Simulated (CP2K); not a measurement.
# Energy of Cu$_{3}$Pd along an even scaling of the cell

System: Cu$_{3}$Pd (Pm-3m, 4 atoms in the cell).
Method: Kohn-Sham DFT of a periodic cell, LDA, GTH-PADE with UZH-TZVP basis, no spin polarisation (CP2K 2026.2).

The 6 runs differ only in the geometry, by an even scaling of the cell at fixed fractional positions. The structure derives from an entry of the Crystallography Open Database.

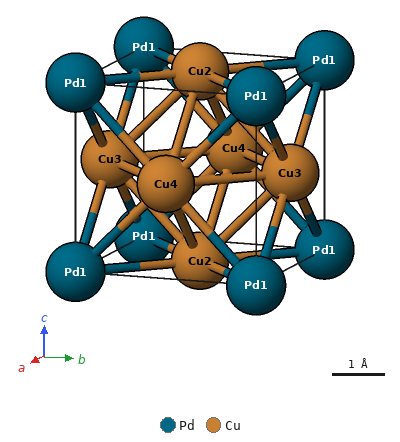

Figure 1. The structure of run 4 (ball-and-stick view of the cell of the calculation, seen slightly off an axis; atoms are numbered from 1 in the order of the input). An atom can appear more than once, as a periodic image.

### Input of run 4
```
&GLOBAL
  PROJECT cu3pd_eos
  RUN_TYPE ENERGY_FORCE
  PRINT_LEVEL LOW
&END GLOBAL
&FORCE_EVAL
  METHOD QS
  STRESS_TENSOR ANALYTICAL
  &DFT
    BASIS_SET_FILE_NAME BASIS_MOLOPT_UZH
    POTENTIAL_FILE_NAME GTH_POTENTIALS
    WFN_RESTART_FILE_NAME previous-RESTART.kp
    &MGRID
      CUTOFF 500
      REL_CUTOFF 60
      NGRIDS 5
    &END MGRID
    &QS
      METHOD GPW
      EPS_DEFAULT 1.0E-10
    &END QS
    &KPOINTS
      SCHEME MONKHORST-PACK 7 7 7
      GAMMA_CENTERED T
      SYMMETRY T
      SYMMETRY_BACKEND SPGLIB
    &END KPOINTS
    &SCF
      SCF_GUESS RESTART
      EPS_SCF 1.0E-6
      MAX_SCF 100
      ADDED_MOS 26
      CHOLESKY OFF
      EPS_EIGVAL 1.0E-7
      &DIAGONALIZATION ON
        ALGORITHM STANDARD
      &END DIAGONALIZATION
      &MIXING ON
        METHOD BROYDEN_MIXING
        ALPHA 0.4
        BETA 1.5
        NBUFFER 8
      &END MIXING
      &SMEAR ON
        METHOD FERMI_DIRAC
        ELECTRONIC_TEMPERATURE [K] 300.557
      &END SMEAR
    &END SCF
    &XC
      &XC_FUNCTIONAL
        &LDA_X
        &END LDA_X
        &LDA_C_PW
        &END LDA_C_PW
      &END XC_FUNCTIONAL
    &END XC
    &PRINT
      &KPOINTS ON
      &END KPOINTS
      &MULLIKEN ON
      &END MULLIKEN
      &MO ON
        ENERGIES T
        OCCUPATION_NUMBERS T
        &EACH
          QS_SCF 0
        &END EACH
        ADD_LAST NUMERIC
      &END MO
    &END PRINT
  &END DFT
  &SUBSYS
    &CELL
      ABC 3.7144377983 3.7144377983 3.7144377983
      ALPHA_BETA_GAMMA 90.0000000000 90.0000000000 90.0000000000
      PERIODIC XYZ
    &END CELL
    &COORD
      Pd  0.0000000000 0.0000000000 0.0000000000
      Cu  1.8572188992 1.8572188992 0.0000000000
      Cu  1.8572188992 0.0000000000 1.8572188992
      Cu  0.0000000000 1.8572188992 1.8572188992
    &END COORD
    &KIND Pd
      BASIS_SET TZVP-MOLOPT-PBE-GTH-q18
      POTENTIAL GTH-PADE-q18
    &END KIND
    &KIND Cu
      BASIS_SET TZVP-MOLOPT-PBE-GTH-q11
      POTENTIAL GTH-PADE-q11
    &END KIND
    &PRINT
      &ATOMIC_COORDINATES ON
      &END ATOMIC_COORDINATES
      &CELL ON
      &END CELL
      &SYMMETRY ON
      &END SYMMETRY
    &END PRINT
  &END SUBSYS
  &PRINT
    &FORCES ON
    &END FORCES
    &STRESS_TENSOR ON
    &END STRESS_TENSOR
  &END PRINT
&END FORCE_EVAL
```

Command:
```bash
OMP_NUM_THREADS=1 mpirun -n 2 cp2k.psmp -i cu3pd_eos.inp -o cu3pd_eos.out
```

Run 5 differs from it as follows:
```diff
-      ABC 3.7144377983 3.7144377983 3.7144377983
+      ABC 3.7385582001 3.7385582001 3.7385582001
-      Cu  1.8572188992 1.8572188992 0.0000000000
-      Cu  1.8572188992 0.0000000000 1.8572188992
-      Cu  0.0000000000 1.8572188992 1.8572188992
+      Cu  1.8692791000 1.8692791000 0.0000000000
+      Cu  1.8692791000 0.0000000000 1.8692791000
+      Cu  0.0000000000 1.8692791000 1.8692791000
```

### Results, with one run withheld

```tsv
run	volume per atom (Å³)	free energy per atom, from the lowest run given (meV)	pressure (GPa)
1	11.807	0.00	0.56
2	12.058	2.46	−3.60
3	12.310	11.04	−7.26
4	12.812	43.69	−13.30
5	13.063	?	?
6	13.315	93.00	−17.93
```

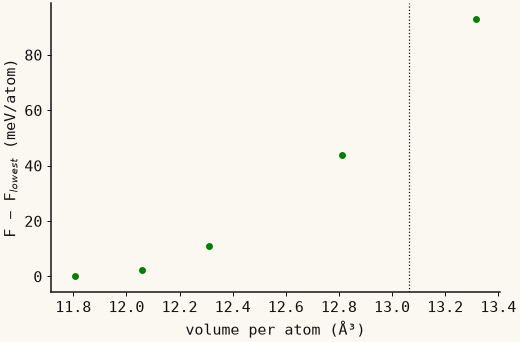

Figure 2. Free energy per atom of the runs given; the dotted line marks run 5.

Fit the runs given and predict run 5.

A cubic polynomial in V^(−2/3) (the Birch–Murnaghan form), fitted to the 5 runs given, misses them by at most 0.02 meV per atom. With x = V^(−2/3) − 0.18625 Å⁻², it reads F = 17.715 − 5627.4 x + 4.3688e+05 x² + 1.3808e+06 x³ (meV per atom). At run 5 it gives 66.48 meV per atom, and the run itself gives 66.53. The slope of the fit gives a pressure −dF/dV of −15.76 GPa there, and the run prints −15.77 GPa. The fit has its minimum at 11.840 Å³ per atom, where V d²F/dV² gives 206 GPa: the bulk modulus at this level, since symmetry fixes the shape and the positions.

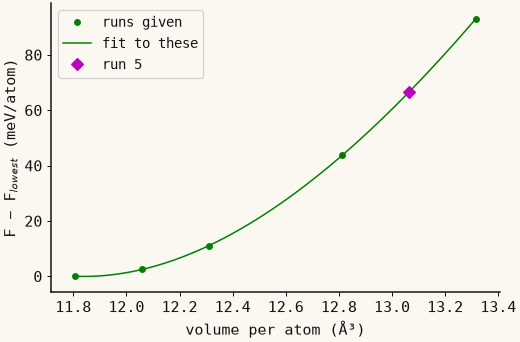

Figure 3. The fit and the withheld run.

### Some lines of the output (run 5)
```
[...]
 CELL| Volume [angstrom^3]:                                            52.253145
 CELL_REF| Volume [angstrom^3]:                                        52.253145
                        Smear method:                                FERMI_DIRAC
  Step     Update method      Time    Convergence         Total energy    Change
  Fermi energy:                                                 0.28397128543930
  Total energy:                                              -271.24100397650341
  Total energy (extrapolated to T->0):                       -271.24091433136067
 MO| E(Fermi):            0.283971 a.u.          7.727252 eV
```

Timing: 6 timed runs behind this (LDA single point; inputs of 4 atoms) took 2.2 to 4.1 min of wall time each (median 2.7 min), on 2 MPI ranks of AMD EPYC 7R43 (Zen 3). The hosts were shared with other jobs.
